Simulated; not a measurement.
**TiMo: densities and their changes**

Space group Cmmm. The cell comes from a database of computed structures, not from a measurement.

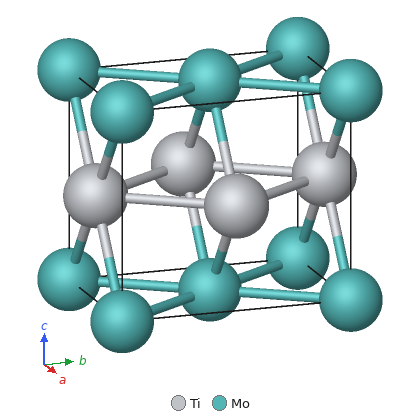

The conventional cell.

```yaml
crystal:
  lattice:
    - [3.18714, 0.00000, 0.00000]
    - [0.00000, 4.72085, 0.00000]
    - [0.00000, 0.00000, 4.25072]
  atoms:
    - { symbol: Ti, position: [0.00000, 0.50000, 0.50000] }
    - { symbol: Ti, position: [0.50000, 0.00000, 0.50000] }
    - { symbol: Mo, position: [0.00000, 0.00000, 0.00000] }
    - { symbol: Mo, position: [0.50000, 0.50000, 0.00000] }
```

Theory: DFT PBE, scalar-relativistic, plane waves, PAW.

Core electrons are frozen (PAW), so the maps are meaningful between the atoms, not at the nuclei.

Part 1: Bonding charge

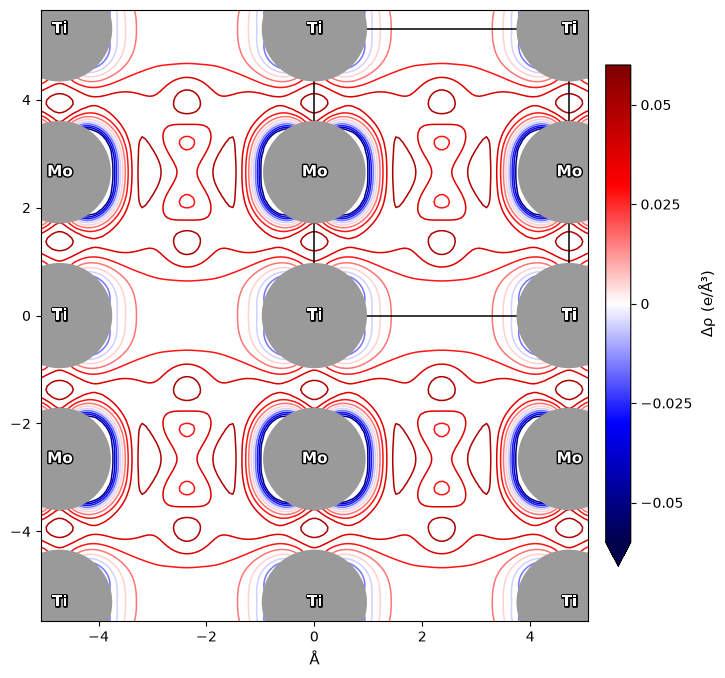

Deformation density (self-consistent density less superposed neutral spherical atoms): a map on the (101) plane of the conventional cell, with grey discs over the atomic cores. Cores are masked to 1.0 Å (Ti) and 1.0 Å (Mo).

Read the map: where is density gained and where lost?

Mo–Ti (2.66 Å): Δρ is +0.05 e/Å³ at the midpoint.
Ti–Ti (2.85 Å): Δρ is about zero at the midpoint (this contact isn't in the plane drawn).
Mo–Mo (2.85 Å): Δρ is +0.04 e/Å³ at the midpoint (this contact isn't in the plane drawn).
Over the whole cell, outside the masked cores, the largest gain, 0.05 e/Å³, lies 1.6 Å from a molybdenum nucleus and 2.1 Å from a titanium one, and the largest loss lies at the edge of the masked core of Mo.
The rearranged charge, half the integral of |Δρ|, is about 0.29 e an atom.

Part 2: One group of states

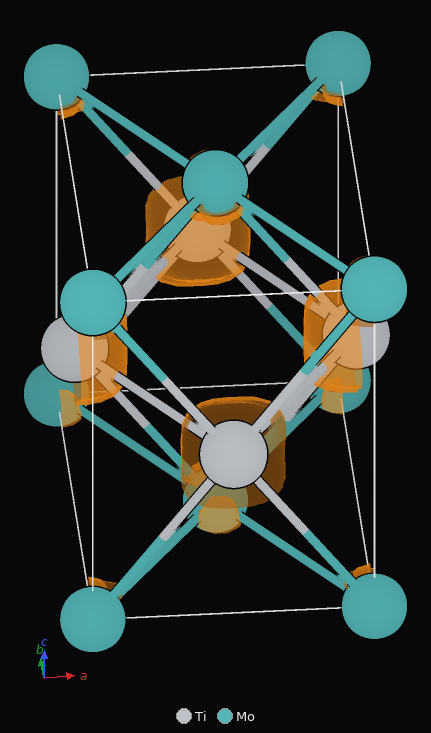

Density of the Kohn–Sham states from −0.25 to +0.25 eV about the Fermi level (the states at the Fermi level), scaled to one electron a cell: orange surface at 0.08 1/Å³, in the conventional cell seen at an oblique angle.

What is the character of these states?

Löwdin projections on the PAW files' atomic orbitals give Ti 3d (60 %) and Mo 4d (30 %).
In space (atomic cells sized by Bader volumes) the density divides as Ti about 55 % and Mo about 45 %.

Part 3: Moving an atom

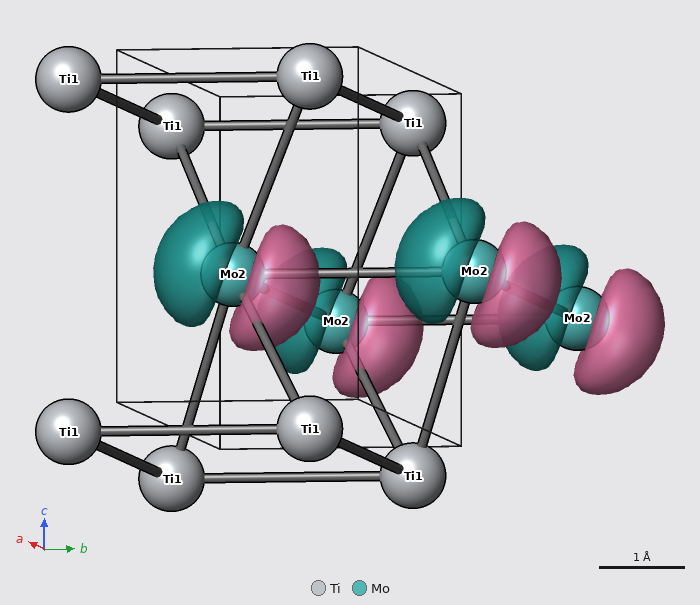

TiMo: one atom of the 2-atom cell (and its periodic copies) was moved a little. Density after less density before, teal at +0.3 and pink at −0.3 e/Å³, seen at an oblique angle; cell a = 2.85 Å, b = 2.85 Å, c = 4.25 Å, α = 90.00°, β = 90.00°, γ = 111.95°. The lobes lie largely inside the PAW sphere, where the density is a smoothed one.

Which atom moved, and which way?

Mo2 moved towards the teal lobe, to the left in the picture. In the run the shift was 0.10 Å roughly along [1 −2 1] in the axes of the cell drawn.

What restoring force does the calculation give for this move?

The force on it changes by 0.40 eV/Å along the move, against it: a stiffness of about 4 eV/Å² for this sublattice shift.

Part 4: Another level of theory

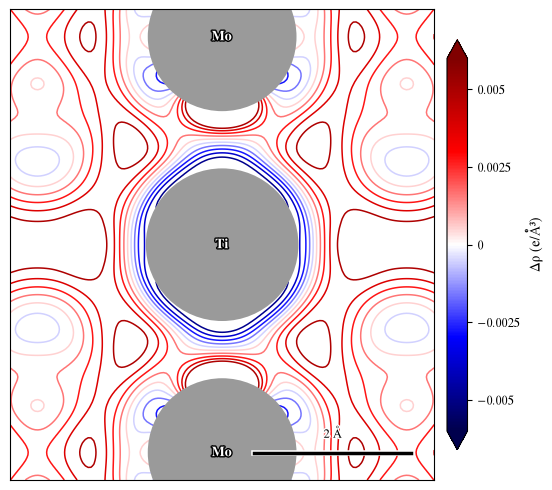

TiMo: difference of two self-consistent densities at the same geometry, ρ(r2SCAN) − ρ(PBE), on the (101) plane of the conventional cell. Grey discs cover the cores, where the PAW densities can't be compared. Cores are masked to 1.0 Å (Ti) and 1.0 Å (Mo).

Both runs: unnamed code, scalar-relativistic, plane waves and PAW, same cutoff, k-points and PAW files (made with PBE).

What differs between the two levels of theory?

Against PBE, and outside the masked cores, the largest gain lies at the edge of the masked core of Mo, and the largest loss lies at the edge of the masked core of Mo.
Bader charges are Ti +0.82 and Mo −0.82 e with PBE and Ti +0.95 and Mo −0.95 e with r2SCAN. Among metals such charges hang on how the charge between the atoms is shared out.
At this volume the pressure is 0 GPa with PBE and −2 GPa with r2SCAN.

Run times: 21 s (base cell), 7 s (state densities), 44 s (moved atom) and 26 s (r2SCAN), on 1 thread of Arm Neoverse V1 (shared host).
